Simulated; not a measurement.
**Single-point calculation, with input and output: Cu$_{6}$H (part 2 of 2)**

Cu$_{6}$H (slab, 14 atoms in the cell); DFT PBE, scalar-relativistic, plane waves, PAW, no spin polarisation; cutoff 420 eV, 5×5×1 k-mesh, Gaussian smearing of 0.1 eV. The structure derives from an entry of the Crystallography Open Database.

Geometry of the input (Å; fractional positions):
```
5.1332  0.0000  0.0000
0.0000  5.1332  0.0000
0.0000  0.0000  21.5289
Cu 0.2500  0.2500  0.1858
Cu 0.2500  0.7500  0.1858
Cu 0.7500  0.2500  0.1858
Cu 0.7500  0.7500  0.1858
Cu 0.0000  0.0000  0.2678
Cu 0.0000  0.5000  0.2678
Cu 0.5000  0.0000  0.2678
Cu 0.5000  0.5000  0.2678
Cu 0.2500  0.2500  0.3497
Cu 0.2500  0.7500  0.3497
Cu 0.7500  0.2500  0.3497
Cu 0.7500  0.7500  0.3497
H  0.1867  1.0000  0.4003
H  0.3133  1.0000  0.4003
```

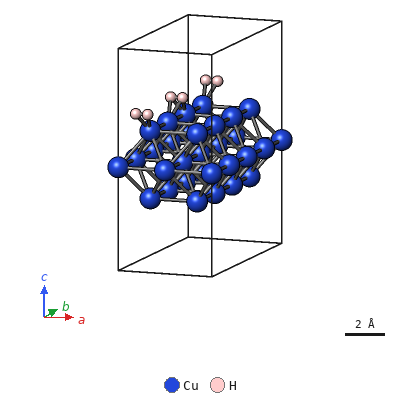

Figure 1. The structure as given in the input (ball-and-stick view of the 1 × 2 repeat of the cell, with the vacuum cut short, seen slightly off an axis).

## Output, continued
```
  k-point 0: bands = ["-111.5654", "-111.5609", "-111.4344", "-111.4301", "-111.4096", "-111.4053", "-111.0056", "-111.0013", "-110.9592", "-110.9549", "-110.9281", "-110.9238", "-69.0749", "-69.0385", "-68.9376", "-68.9315", "-68.8710", "-68.8446", "-68.8216", "-68.8213", "-68.8212", "-68.8143", "-68.8143", "-68.8070", "-68.7862", "-68.7821", "-68.7630", "-68.7611", "-68.7593", "-68.7488", "-68.4382", "-68.3951", "-68.3911", "-68.3856", "-68.3819", "-68.3713", "-68.3670", "-68.3535", "-68.3497", "-68.3484", "-68.3297", "-68.3121", "-68.3110", "-68.3083", "-68.3067", "-68.2959", "-68.2794", "-68.2754", "-10.4653", "-7.1199", "-4.5192", "-3.7625", "-3.7536", "-3.5105", "-3.4250", "-3.4006", "-3.3206", "-3.2698", "-3.0107", "-2.9314", "-2.9082", "-2.8679", "-2.7531", "-2.5953", "-2.3333", "-2.0910", "-2.0034", "-1.9734", "-1.9672", "-1.9613", "-1.9563", "-1.8705", "-1.8024", "-1.7845", "-1.7552", "-1.6671", "-1.6502", "-1.6222", "-1.5903", "-1.5820", "-1.5786", "-1.5750", "-1.2445", "-1.2209", "-1.1518", "-1.1013", "-1.0617", "-0.9844", "-0.9103", "-0.9068", "-0.8798", "-0.8315", "-0.8270", "-0.6510", "-0.6275", "-0.6211", "-0.6025", "-0.5713", "-0.5535", "-0.4758", "-0.4596", "-0.4109", "-0.3965", "-0.3764", "-0.3327", "-0.3258", "-0.3149", "-0.2722", "-0.2641", "-0.2035", "0.0966", "0.4521", "0.6110", "0.8990", "0.8999", "1.1107", "1.1125", "1.5244", "2.6175", "3.5527", "3.8571", "3.9211", "4.4873", "4.7664", "4.8318", "5.5466", "5.7892", "5.9562", "6.5268", "6.9817", "7.0603", "7.1984", "7.7793", "8.1926", "8.4145", "8.5798", "8.6074", "8.9214"]
  k-point 1: bands = ["-111.5650", "-111.5613", "-111.4343", "-111.4301", "-111.4097", "-111.4054", "-111.0052", "-111.0017", "-110.9588", "-110.9554", "-110.9277", "-110.9243", "-69.0712", "-69.0417", "-68.9369", "-68.9320", "-68.8686", "-68.8459", "-68.8214", "-68.8194", "-68.8173", "-68.8142", "-68.8139", "-68.8073", "-68.7862", "-68.7817", "-68.7672", "-68.7635", "-68.7609", "-68.7490", "-68.4332", "-68.3947", "-68.3914", "-68.3906", "-68.3770", "-68.3709", "-68.3674", "-68.3531", "-68.3500", "-68.3434", "-68.3346", "-68.3118", "-68.3106", "-68.3086", "-68.3072", "-68.3009", "-68.2790", "-68.2758", "-10.4379", "-6.9107", "-4.3551", "-4.2991", "-3.6054", "-3.4201", "-3.3911", "-3.3441", "-3.2452", "-3.2127", "-2.9583", "-2.9070", "-2.8684", "-2.8237", "-2.6959", "-2.5323", "-2.3231", "-2.1925", "-2.1867", "-2.0741", "-2.0225", "-2.0215", "-1.9455", "-1.8380", "-1.7839", "-1.7360", "-1.6969", "-1.6767", "-1.6489", "-1.6134", "-1.6046", "-1.5615", "-1.5522", "-1.4454", "-1.4183", "-1.2205", "-1.1952", "-1.0551", "-1.0305", "-1.0130", "-0.9809", "-0.9072", "-0.8825", "-0.8566", "-0.7924", "-0.7846", "-0.6933", "-0.6774", "-0.6731", "-0.6465", "-0.6449", "-0.5715", "-0.5195", "-0.4493", "-0.4491", "-0.4233", "-0.4049", "-0.3841", "-0.3387", "-0.3330", "-0.3299", "-0.2662", "-0.1548", "-0.0530", "0.1905", "1.0029", "1.1168", "1.2908", "1.5345", "2.5848", "2.9249", "3.3096", "3.5098", "3.8936", "4.6136", "5.0390", "5.1083", "5.7358", "5.7690", "5.8458", "6.0096", "6.6607", "6.7831", "7.3983", "7.7576", "8.0950", "8.4304", "8.6472", "8.8352", "8.9140"]
  k-point 2: bands = ["-111.5638", "-111.5624", "-111.4342", "-111.4300", "-111.4098", "-111.4055", "-111.0041", "-111.0028", "-110.9577", "-110.9564", "-110.9267", "-110.9253", "-69.0617", "-69.0504", "-68.9353", "-68.9335", "-68.8624", "-68.8513", "-68.8212", "-68.8142", "-68.8135", "-68.8131", "-68.8089", "-68.8079", "-68.7863", "-68.7811", "-68.7756", "-68.7722", "-68.7608", "-68.7491", "-68.4201", "-68.4038", "-68.3937", "-68.3924", "-68.3698", "-68.3685", "-68.3639", "-68.3522", "-68.3510", "-68.3476", "-68.3303", "-68.3141", "-68.3108", "-68.3096", "-68.3096", "-68.3083", "-68.2781", "-68.2768", "-10.3929", "-6.2990", "-5.3426", "-3.9454", "-3.5346", "-3.2607", "-3.1510", "-3.1250", "-3.1039", "-3.0548", "-2.9617", "-2.8677", "-2.8348", "-2.7784", "-2.7230", "-2.5179", "-2.4900", "-2.3500", "-2.2266", "-2.1956", "-2.1530", "-1.9767", "-1.8877", "-1.8344", "-1.8067", "-1.7795", "-1.6523", "-1.6014", "-1.5891", "-1.5692", "-1.5418", "-1.4869", "-1.4839", "-1.4521", "-1.3938", "-1.3002", "-1.2385", "-1.2329", "-1.2081", "-1.1422", "-1.1002", "-1.0741", "-0.9775", "-0.9348", "-0.9077", "-0.8607", "-0.8599", "-0.8224", "-0.8041", "-0.8033", "-0.7047", "-0.6903", "-0.6761", "-0.5772", "-0.5746", "-0.5236", "-0.5163", "-0.4586", "-0.4117", "-0.4041", "-0.3355", "-0.3010", "-0.2628", "-0.2366", "0.0972", "1.4214", "1.5859", "1.7212", "2.2766", "2.3711", "2.6994", "2.7510", "3.7219", "4.1732", "4.5383", "4.9033", "5.4872", "5.7504", "6.1019", "6.4974", "6.6593", "6.6914", "6.9102", "7.0369", "7.6508", "7.7719", "8.0394", "8.1926", "8.4063", "8.6453"]
  k-point 8: bands = ["-111.5638", "-111.5624", "-111.4328", "-111.4314", "-111.4083", "-111.4070", "-111.0041", "-111.0028", "-110.9576", "-110.9563", "-110.9268", "-110.9255", "-69.0616", "-69.0504", "-68.9341", "-68.9322", "-68.8614", "-68.8510", "-68.8183", "-68.8161", "-68.8120", "-68.8103", "-68.7963", "-68.7948", "-68.7894", "-68.7794", "-68.7765", "-68.7749", "-68.7729", "-68.7647", "-68.4201", "-68.4038", "-68.3949", "-68.3936", "-68.3637", "-68.3559", "-68.3546", "-68.3521", "-68.3509", "-68.3475", "-68.3304", "-68.3248", "-68.3236", "-68.3142", "-68.3095", "-68.3082", "-68.2782", "-68.2769", "-10.3576", "-5.4793", "-4.6424", "-4.5573", "-3.9336", "-3.3512", "-3.0951", "-3.0115", "-2.8511", "-2.7631", "-2.7235", "-2.6180", "-2.6080", "-2.5944", "-2.5538", "-2.4763", "-2.4364", "-2.3266", "-2.3014", "-2.2883", "-2.2381", "-2.1059", "-1.9687", "-1.9273", "-1.8595", "-1.8258", "-1.8019", "-1.7786", "-1.7428", "-1.6707", "-1.5475", "-1.4717", "-1.4137", "-1.3698", "-1.3679", "-1.3223", "-1.3017", "-1.2466", "-1.2325", "-1.2195", "-1.1486", "-1.1122", "-1.1029", "-1.0857", "-1.0451", "-0.9962", "-0.9818", "-0.9253", "-0.8951", "-0.8265", "-0.8223", "-0.8010", "-0.7655", "-0.7540", "-0.7001", "-0.6944", "-0.6783", "-0.6383", "-0.5805", "-0.4893", "-0.3851", "-0.3576", "-0.3492", "-0.3377", "-0.2187", "0.1194", "0.4397", "0.9215", "1.4767", "2.4685", "2.9740", "3.8526", "4.3579", "5.3295", "5.7623", "6.2078", "6.6963", "6.8433", "6.8569", "6.9178", "7.3732", "7.5107", "7.6887", "7.8086", "8.0339", "8.5588", "8.5968", "8.6354", "8.7475", "8.8243"]
```

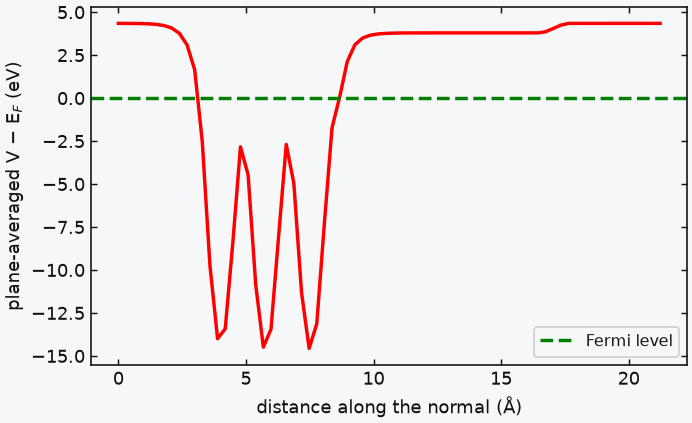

Figure 2. Plane average of the electrostatic potential energy of an electron across the cell, from the Fermi level. The vacuum level lies 3.80 eV above the Fermi level on the upper side and 4.35 eV on the lower.

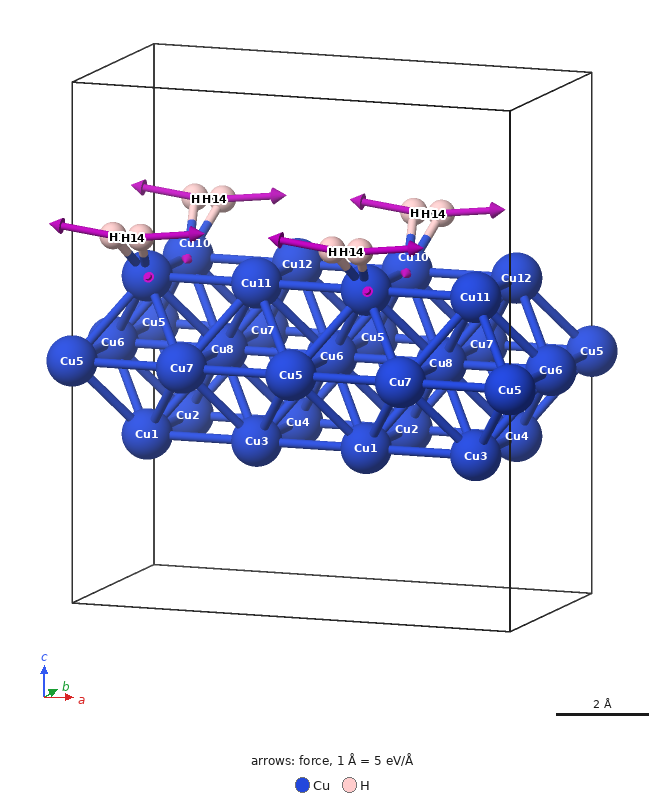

Figure 3. Forces on the atoms as pink arrows (ball-and-stick view of the 2 × 1 repeat of the cell, with the vacuum cut short, seen slightly off an axis; atoms are numbered from 1 in the order of the input); the smallest are left out. The largest act on H13, H14 (7.58 eV/Å). The geometry is not a stationary point of this energy.

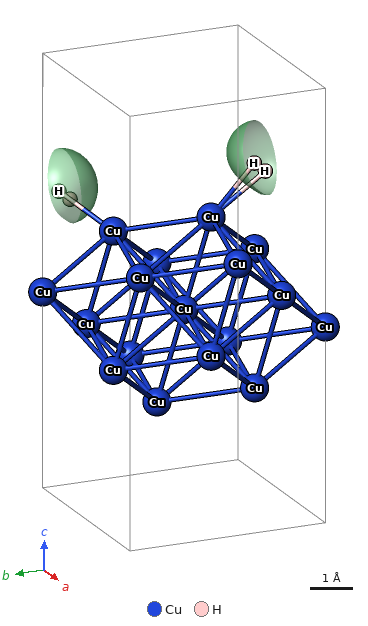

Figure 4. Isosurface of the ELF at 0.55 (green), seen at an oblique angle. Only the valence region is drawn (cores and ρ < 0.01 e/Å³ removed). Sticks mark near contacts. Counts are for one cell; the picture repeats the cell along the surface. Along the contacts the grid gives the following. Cu–H (1.71 Å): the ELF climbs to about 1 towards the hydrogen, as it does in any bond to H. The plotted fields are those of the smooth pseudo-waves, so they aren't physical inside the PAW spheres.

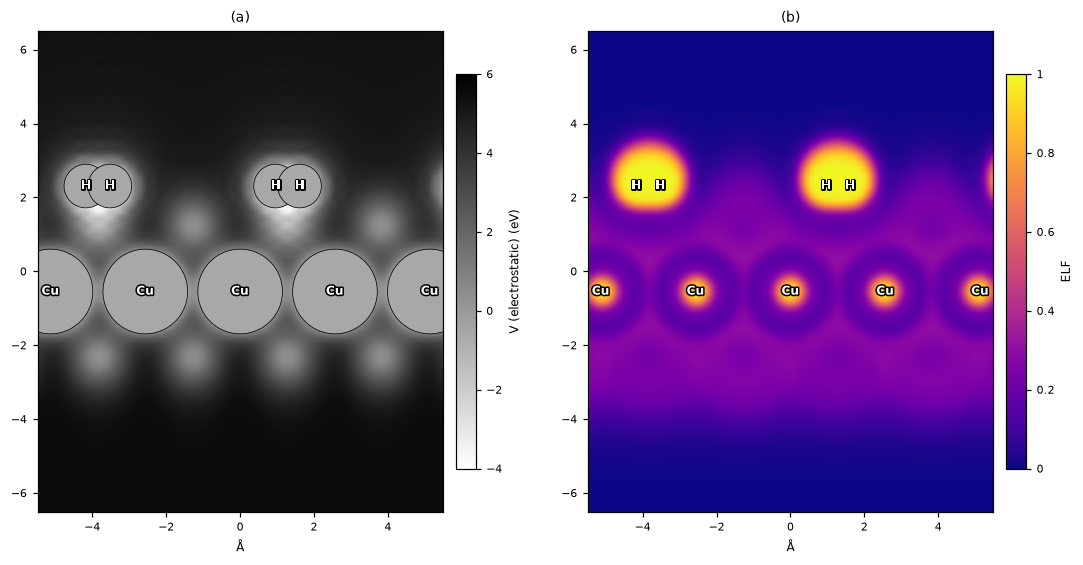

Figure 5. (a) electrostatic potential (local pseudopotential plus Hartree) felt by an electron; (b) electron localisation function on the (010) plane of the calculation cell, a cut from vacuum to vacuum. Grey discs, where drawn, cover atomic cores. The section cuts through Cu and H sites. The strong features right at Cu lie inside the PAW spheres (semicore, d or f shells) and say nothing about bonding.

The PBE single point behind this (14 atoms in its input) took 25 s of wall time on 4 threads of Arm Neoverse V2, with a peak memory of 1.8 GiB. Command: `dft run input.yaml --threads 4 --pin off --max-ram 12288MiB --backend cpu --events-out ev --progress --plain --runs-dir out`. The host was shared, so the time is rough. The program was a development build.
